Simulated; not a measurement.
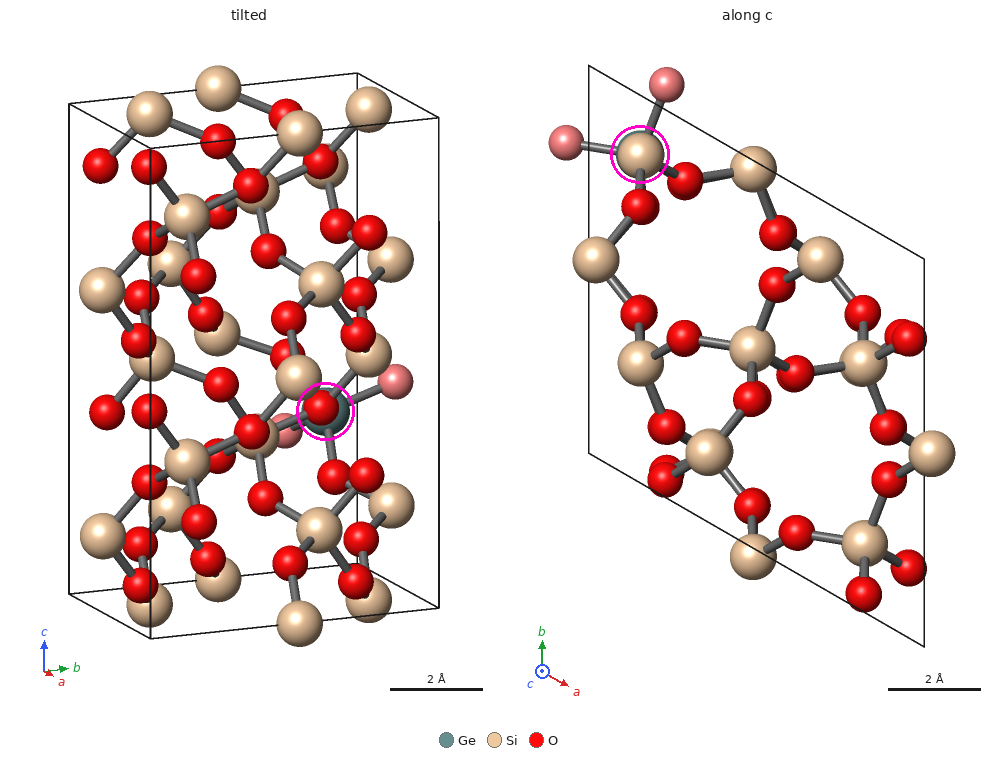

An orthographic ball-and-stick view of the structure, slightly off an axis and along the c axis. Atoms at the boundary of the simulation cell (the box) are drawn once for each face, edge or corner they touch. The neighbours of the ringed atom that lie outside the box are added in fainter colours.

Sticks mark Ge–O up to 2.42 Å, O–Si up to 2.05 Å (cut-off distances).

The composition is Si17GeO36.

> What is Si bonded to?

Four O in a tetrahedral arrangement at about 1.6 Å.

> Is the bonded network molecular, chain-like, layered or three-dimensional?

The bonds build a three-dimensional framework.

Starting structure: a measured structure from the Crystallography Open Database, repeated into a supercell with a point defect put in. The atoms were relaxed in a fixed cell with DFT, PBE, plane-wave PAW, scalar-relativistic, frozen cores.

Timing: the run behind this (54 atoms in its input) took 2.1 min (wall time) on 4 threads of Intel Xeon 6975P-C (Granite Rapids), with a peak memory of 3.4 GiB. The host was shared, and the program was a development build.
